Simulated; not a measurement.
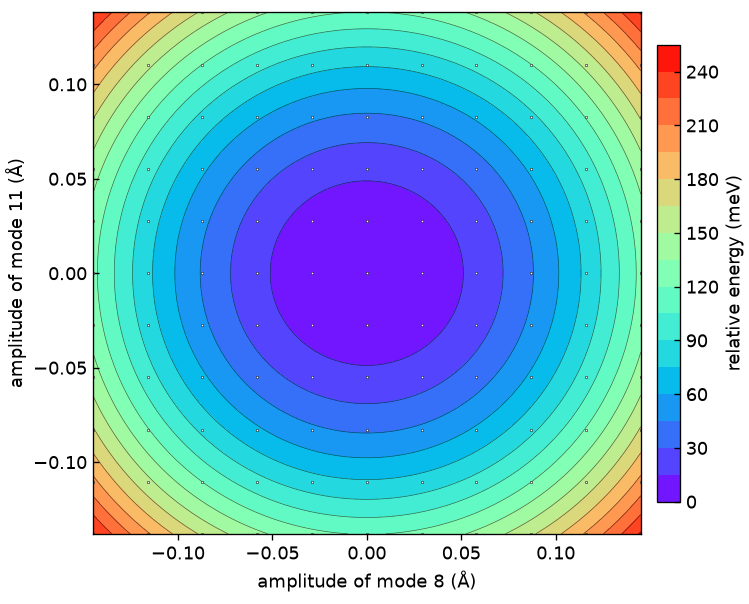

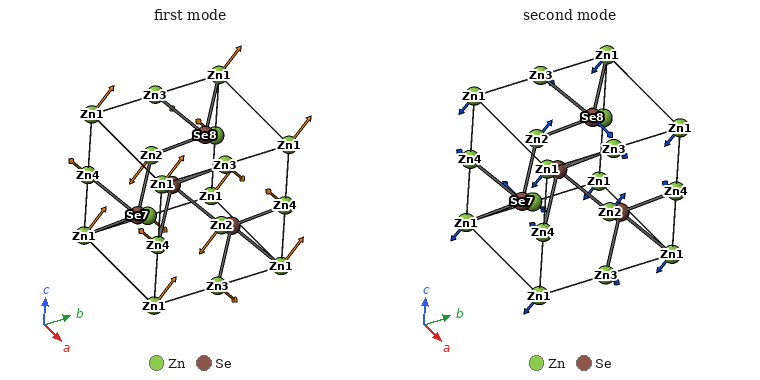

Energy landscape of ZnSe (P4/nmm, No. 129; 8 atoms in the cell). The energy is mapped over two normal modes frozen in (zone-centre modes of the 8-atom cell of this scan, which folds in the wave vector (1/2, 1/2, 0) of the primitive cell). Coordinates scanned: (1) amplitude of mode 8 (109 cm⁻¹), largest displacement; (2) amplitude of mode 11 (122 cm⁻¹), largest displacement. Nothing is relaxed (the cell and all other modes fixed). The scan uses an 11 × 11 grid; 36 points were computed and 85 follow by symmetry. Points are written as (first, second). Energies: meV per cell, counted from the lowest grid point. The calculation used an electronic-structure code, DFT PBE+D3(BJ), scalar-relativistic, plane waves, PAW. Settings: cutoff 520 eV, k-mesh 6×6×6, gaussian smearing 0.05 eV, no spin polarisation.

The picture shows filled contours, dots at the grid points. Between grid points the surface is interpolated. The second picture is the structure at the lowest point

Describe this landscape.

The lowest grid point is at (0.000 Å, 0.000 Å). No other kind of well shows on this grid. The highest grid point, (−0.145 Å, −0.138 Å), lies 242 meV above the lowest. The gap on the k-mesh is 1.6 eV at the lowest point and runs from 1.4 to 1.6 eV over the map.

Grid values (meV):

```tsv
second ↓, first →	−0.145	−0.116	−0.087	−0.058	−0.029	0.000	0.029	0.058	0.087	0.116	0.145
0.138	242	197	162	138	124	119	124	138	162	197	242
0.110	199	154	120	96	81	76	81	96	120	154	199
0.083	166	121	87	62	48	43	48	62	87	121	166
0.055	143	97	63	38	24	19	24	38	63	97	143
0.028	129	83	49	24	10	5	10	24	49	83	129
0.000	124	78	44	19	5	0	5	19	44	78	124
−0.028	129	83	49	24	10	5	10	24	49	83	129
−0.055	143	97	63	38	24	19	24	38	63	97	143
−0.083	166	121	87	62	48	43	48	62	87	121	166
−0.110	199	154	120	96	81	76	81	96	120	154	199
−0.138	242	197	162	138	124	119	124	138	162	197	242
```

The input of one point:

```yaml
crystal:
  lattice:
    - [0.0, 0.0, -5.2092370909]
    - [4.0689269236, 4.0689269236, 0.0]
    - [4.0689269236, -4.0689269236, 0.0]
  atoms:
    - { symbol: Zn, position: [0.0, 0.0, 0.0] }
    - { symbol: Zn, position: [0.0, 0.5, 0.5] }
    - { symbol: Zn, position: [0.0, 0.5, 0.0] }
    - { symbol: Zn, position: [0.0, 0.0, 0.5] }
    - { symbol: Se, position: [0.7158531487, 0.25, 0.75] }
    - { symbol: Se, position: [0.7158531487, 0.75, 0.25] }
    - { symbol: Se, position: [0.2841468513, 0.25, 0.25] }
    - { symbol: Se, position: [0.2841468513, 0.75, 0.75] }
basis:
  ecutwfc: 520.0
kpoints:
  mp_grid: { grid: [6, 6, 6] }
hamiltonian:
  xc: pbe
  pseudopotentials: { kind: paw, paw: { folder: soft_1 } }
  dispersion: d3bj
scf:
  occupations: { method: gaussian, width: 0.05 }
output:
  forces: true
  stress: true
  eigenvalues: true
  write_density: true
  write_potential: true
  elf: true
  volumetric_format: npy
```

Each point was launched as `dft run input.yaml --threads 4 --pin off --max-ram 8192MiB --backend cpu --events-out ev --progress --plain --runs-dir out`. The whole map (36 points run) took 20 min on 4 threads of Intel(R) Xeon(R) Platinum 8375C CPU @ 2.90GHz (Ice Lake), on a shared host.
